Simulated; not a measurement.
System: GaN, space group Fm-3m (No. 225).

Starting cell:
```
CELL_PARAMETERS angstrom
0.00000 2.13524 2.13524
2.13524 0.00000 2.13524
2.13524 2.13524 0.00000
ATOMIC_POSITIONS crystal
Ga 0.00000 0.00000 0.00000
N 0.50000 0.50000 0.50000
```

Computed with an electronic-structure code: homogeneous strain of a crystal along one Voigt pattern with engineering shear, fractional coordinates fixed, by plane-wave density functional theory with PAW datasets, free energies less that of the undisturbed cell; scalar-relativistic. Level: PBEsol, no spin polarisation.

```
       setting                                                          value
   wave cutoff                                                         420 eV
        k mesh                                                       14×14×14
   occupations                                                       Gaussian
smearing width                                                        0.03 eV
       k shift                                         (0, 0, 0) (mesh steps)
         start                                                       as given
strain pattern  (0, 1, 0, 0, 0, 0) (xx yy zz yz xz xy with engineering shear)
```

What does the calculation give for the energy change and tensile stress summed over the strain pattern against strain? The strain takes the values −0.0600, −0.0450, −0.0300, −0.0150, 0.0000, 0.0150, 0.0300, 0.0450, 0.0525, 0.0600.

The energy falls towards negative values, so the start isn't a stationary minimum along this path. The energy change is 13.25 meV/atom at strain −0.0600 and 52.97 meV/atom at 0.0600; the lowest computed point is at strain −0.0300 (−4.95 meV/atom), and no other minimum shows. The tensile stress summed over the strain pattern rises from −17.9 GPa at strain −0.0600 to 19.7 GPa at 0.0600, and changes sign near −0.022. The slope of stress against strain at the start, which at zero pressure is the clamped-ion constant C22, is 292 GPa.

```
 strain  energy change (meV/atom)  tensile stress summed over the strain pattern (GPa)
-0.0600                     13.25                                                -17.9
-0.0450                      0.73                                                 -9.8
-0.0300                     -4.95                                                 -2.9
-0.0150                     -4.87                                                  2.9
 0.0000                      0.00                                                  7.7
 0.0150                      8.90                                                 11.7
 0.0300                     21.09                                                 15.0
 0.0450                     35.93                                                 17.6
 0.0525                     44.19                                                 18.7
 0.0600                     52.97                                                 19.7
```

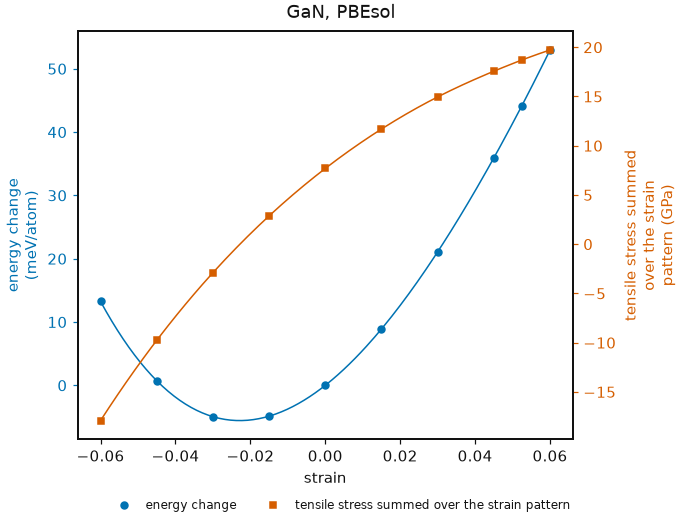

Caveats: gap closes along the scan on a mesh chosen for the insulator; narrow smearing for a metal; reference crystal is not relaxed.

Timing: 10 of the runs behind this (PBEsol single point; inputs of 2 atoms) took 1.4 to 2.2 s of wall time each (median 1.9 s), on one thread (processor not recorded). Launch command: `dft run input.yaml --threads 1 --pin off --max-ram 1228MiB --backend cpu --events-out ev --progress --plain --runs-dir out`. The program was a development build.
